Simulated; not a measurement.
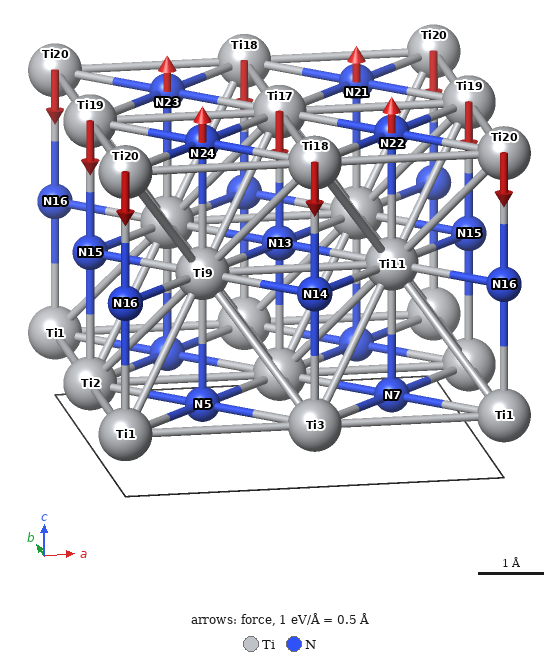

Starting geometry of a slab of composition TiN (cut from the Fm-3m phase) with the computed forces as red arrows. The picture is a ball-and-stick view of the cell of the calculation, outlined in the plane, without the vacuum (origin shifted), seen slightly off an axis.

Case: clean slab, lower planes held. The slab is the (1 0 0) face of TiN. 8 atoms are held fixed.

The calculation used DFT PBE+D3(BJ), scalar-relativistic, plane waves, PAW. (plane-wave cutoff 420 eV; k-point mesh 3 × 3 × 1; occupations gaussian; smearing width 0.1 eV; no spin polarisation; dipole correction; atoms relaxed in a fixed cell; force threshold 0.03 eV/Å; at most 70 steps)

What follows when this structure is relaxed?

It isn't relaxed: the largest force vector, on Ti atoms, is 1.75 eV/Å. The final displacements follow the starting forces only in part (cosine between the two patterns 0.83). The largest moves, 0.16 Å, are those of Ti atoms. Largest moves by element: Ti 0.16 Å, N 0.07 Å. The lattice vectors keep their values. Some distances before and after: N–Ti 2.103 → 2.007 Å, Ti–Ti 2.974 → 2.890 Å, N–Ti 2.103 → 2.173 Å, N–Ti 2.103 → 2.037 Å. Among the angles between lasting bonds that change: Ti–N–Ti 180.0° → 169.6°, Ti–N–Ti 90.0° → 84.8°. Over 4 geometry steps the energy falls by 0.695 eV per cell of the calculation. The largest force component left free by the constraints goes from 1.7 to 0.0093 eV/Å.

Timing: a run of the PBE+D3(BJ) relaxation behind this (24 atoms in its input) needed 31 s (wall time) on 8 threads of Arm Neoverse V1, with a peak memory of 1.5 GiB. Command: `dft run input.yaml --threads 8 --pin off --max-ram 20480MiB --backend cpu --events-out ev --progress --plain --runs-dir out`. The host was shared, and the program was a development build.
